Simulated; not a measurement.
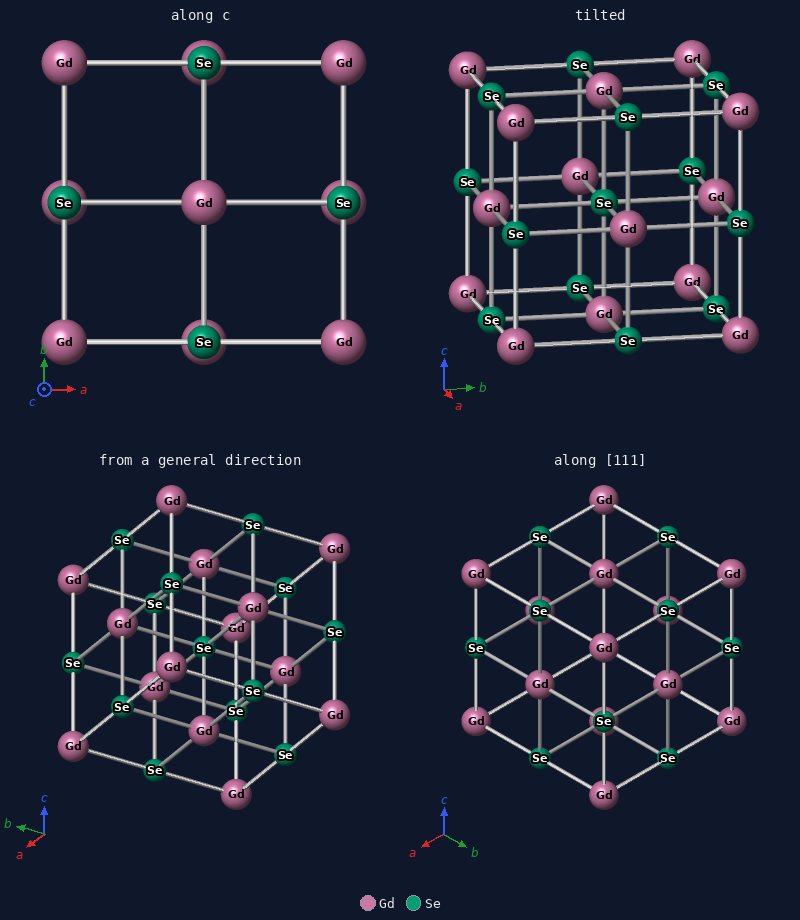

Shown here is a ball-and-stick view of the crystal, taken along the c axis, slightly off an axis, from a general direction and along [111]. The parallelepiped is the conventional unit cell.

**Determine the stoichiometry.**

GdSe. The cell holds 4 Gd, 4 Se, counting shared atoms by their share.

**Which Bravais lattice does it have?**

Face-centred cubic.

**State the space group and its number.**

Fm-3m (No. 225), with Gd on 4a and Se on 4b.

**Which prototype does it follow?**

Rock salt (NaCl type).

**What does the coordination shell of Se look like?**

Each Se has six Gd in an octahedral arrangement.

**Describe the bonded network.**

The bonds build a three-dimensional framework.

Its origin is a structure as deposited in the Crystallography Open Database. Earlier steps of the study may have refined or changed the cell and positions. It went into a calculation with the program.

The run behind this (2 atoms in its input) needed 22 s on one thread (processor not recorded). The command was `dft run input.yaml --threads 1 --pin off --max-ram 3072MiB --backend cpu --events-out ev --progress --plain --runs-dir out`. The program was a development build.
